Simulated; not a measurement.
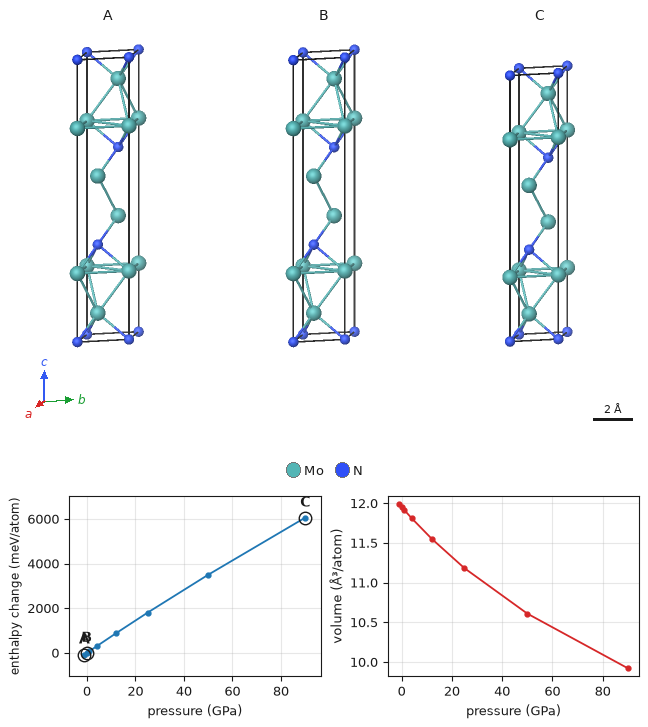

Members of a series of calculations on solid Mo₂N (set up in R-3m), marked on the first curve. The picture is a ball-and-stick view of the conventional cell (3 times the calculation's cell), seen slightly off an axis. Lengths and directions refer to the drawn axes.

Method: DFT r2SCAN, scalar-relativistic, plane waves, PAW. (plane-wave cutoff 500 eV; k-point mesh 18 × 18 × 18; occupations gaussian; smearing width 0.1 eV; no spin polarisation)

Question: Describe the series.

Answer: The structure is relaxed at several pressures. A (pressure −1.0 GPa): enthalpy change −74.7 meV/atom, volume 11.99 Å³ per atom. B (pressure 0.0 GPa): enthalpy change 0.0 meV/atom, volume 11.95 Å³ per atom. C (pressure 90.0 GPa): enthalpy change 6059 meV/atom, volume 9.92 Å³ per atom. The rest compares A with C. The drawn cell changes as follows: a = b 2.884 → 2.701 Å (−6.3 %), c 14.987 → 14.131 Å (−5.7 %); the volume changes by −17.3 %. Among the bonded contacts that change: Mo–Mo 2.826 → 2.625 Å, Mo–Mo 2.884 → 2.701 Å, Mo–N 2.147 → 2.030 Å.

Cost: 8 of the runs behind this (inputs of 3 atoms) took 2.7 to 4.1 min of wall time each (median 3.4 min), on one thread of Intel Xeon Platinum 8259CL (Skylake/Cascade Lake) or Intel Xeon Platinum 8488C (Sapphire Rapids). Of these: r2SCAN cell relaxation, 4.1 min. The hosts were shared, so the times are rough. The program was a development build.
